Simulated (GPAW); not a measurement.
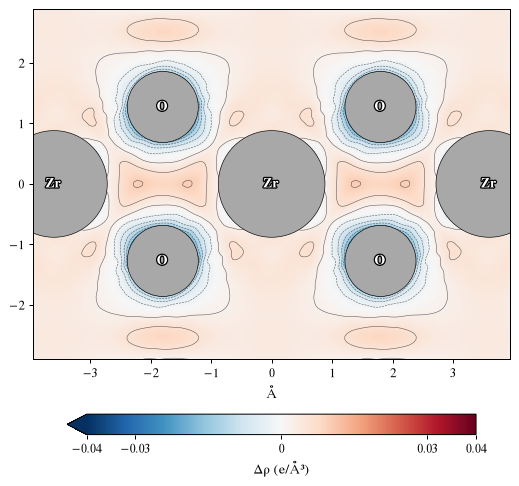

ZrO2. Difference of the valence pseudo-densities of two functionals at the same geometry, on the (11̄0) plane of the calculation cell: one of BLYP and PBEsol less the other.

Both computed with GPAW (plane waves, PAW), on the same k-point mesh. Grey discs cover the atomic cores.

```
Zr O
1.0
     0.00000    2.54507    2.54507
     2.54507    0.00000    2.54507
     2.54507    2.54507    0.00000
Zr O
1 2
Direct
  0.00000 0.00000 0.00000
  0.75000 0.75000 0.75000
  0.25000 0.25000 0.25000
```

**Which was subtracted from which, and what does the map show?**

It is PBEsol less BLYP. Against BLYP, PBEsol gives more density around Zr (+0.006 e/Å³ on average at 1.2 Å from the nucleus) and more density in the space between the atoms (+0.003 e/Å³ on average).

Wall time of the runs with 3 atoms in the input: PBEsol band structure, 59 s; BLYP band structure, 71 s. They ran on one thread of Arm Neoverse V2. The times give a sense of scale, and aren't a controlled comparison. The hosts were shared with other jobs, which can slow a run.
